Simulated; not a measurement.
Input

```
crystal:
  lattice:
    - [-2.4356806932, 2.4356806932, 1.3847370087]
    - [2.4356806932, -2.4356806932, 1.3847370087]
    - [2.4356806932, 2.4356806932, -1.3847370087]
  atoms:
    - { symbol: Ge, position: [0.25, 0.75, 0.5] }
    - { symbol: Ge, position: [0.5, 0.5, 0.0] }
basis:
  ecutwfc: 500
kpoints:
  mp_grid: { grid: [18, 18, 18] }
hamiltonian:
  xc: r2scan
scf:
  occupations: { method: fermi_dirac, width: 0.1 }
output:
  forces: true
  stress: true
  eigenvalues: true
  write_density: true
  write_potential: true
  elf: true
  volumetric_format: npy
relax:
  adjacent_minimum: "off"
  f_tol: 0.002
  max_steps: 60
  cell: { stress_tol: 0.02, p_target: 13.3 }
```

Run with:

```sh
dft run input.yaml --threads 2 --pin off --max-ram 5120MiB --backend cpu --events-out ev --progress --plain --runs-dir out
```

Below, planes, directions and counts refer to the conventional cell (a = 4.92 Å, b = 4.92 Å, c = 2.71 Å, α = 90.00°, β = 90.00°, γ = 90.00°).

The fields are those of the relaxed geometry.

Space group I4₁/amd; a cell that goes back to a database of computed crystals (as listed there, or changed since), not necessarily the ambient phase; computed pressure about 13 GPa in this cell.

The calculation used an electronic-structure code, DFT r2SCAN, scalar-relativistic, plane waves, PAW.

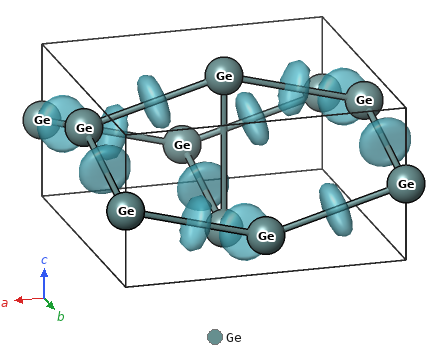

Ge. Isosurface of the electron localisation function at 0.6 (cyan), seen at an oblique angle. Only the valence region is drawn (cores and ρ < 0.01 e/Å³ removed). Sticks mark near contacts.

Core electrons are frozen (PAW), and the valence fields are smoothed inside the atomic spheres.

Q: Describe the localisation domains.

A: The surface consists of eight regions between bonded Ge–Ge atoms, counted in one cell of 4 atoms. Any copies at cell faces, edges or corners count once. Along the contacts the grid gives the following. Ge–Ge (2.55 Å): the ELF peaks at about 0.70 between the atoms. Ge–Ge (2.71 Å): the ELF reaches about 0.55 near the midpoint.

Time and hardware: the r2SCAN cell relaxation behind this (2 atoms in its input) took 2 min of wall time on 2 threads of Arm Neoverse V1, with a peak memory of 0.71 GiB. The host was shared, so the time is rough. The program was a development build.
